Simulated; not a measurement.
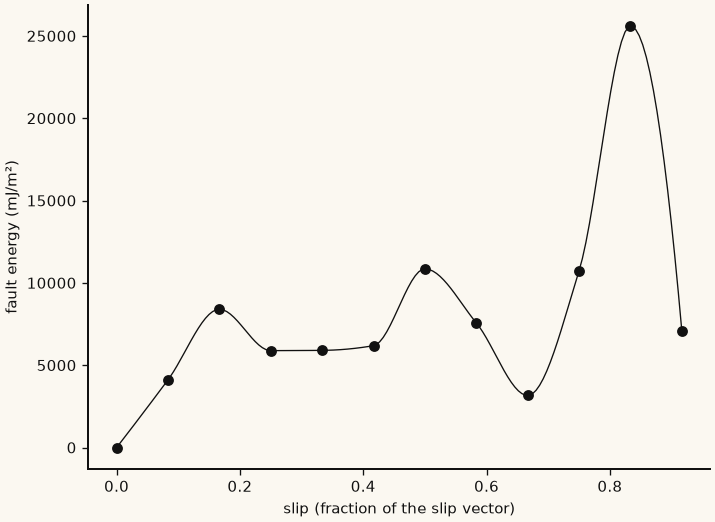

Plotted: fault energy against slip.

Method: rigid slide of a crystal across a plane by tilting cell vector c, one fault a cell, unrelaxed, by plane-wave density functional theory with PAW datasets, free energies less that of the undisturbed cell, pressure positive in compression; scalar-relativistic. Level: PBE, no spin polarisation.

Q: For which of these solids was it computed?
A. Al₂O₃, R-3c (No. 167), 8.8 Å³/atom
B. SiC, P6_3mc (No. 186), 10.5 Å³/atom
C. LiNbO₃, R3c (No. 161), 10.9 Å³/atom

A: C, LiNbO₃: fault energy from 0.0 mJ/m² to 25601.5 mJ/m². The others give: Al₂O₃, fault energy from 0.0 mJ/m² to 17397.4 mJ/m²; SiC, fault energy from 0.0 mJ/m² to 5803.6 mJ/m².

For Al₂O₃, limits of the calculation: atoms far too close at some points of the scan; odd k mesh can miss points on the zone edge.

For LiNbO₃, limits of the calculation: atoms far too close at some points of the scan; odd k mesh can miss points on the zone edge.

For SiC, limits of the calculation: odd k mesh can miss points on the zone edge.

Time and hardware: 32 of the runs behind this (PBE single point; inputs of 8 to 20 atoms) took 3 to 33 s of wall time each (median 17 s), on 2 threads of various AMD EPYC, Arm Neoverse and Intel Xeon processors. The hosts were shared with other jobs. The program was a development build.
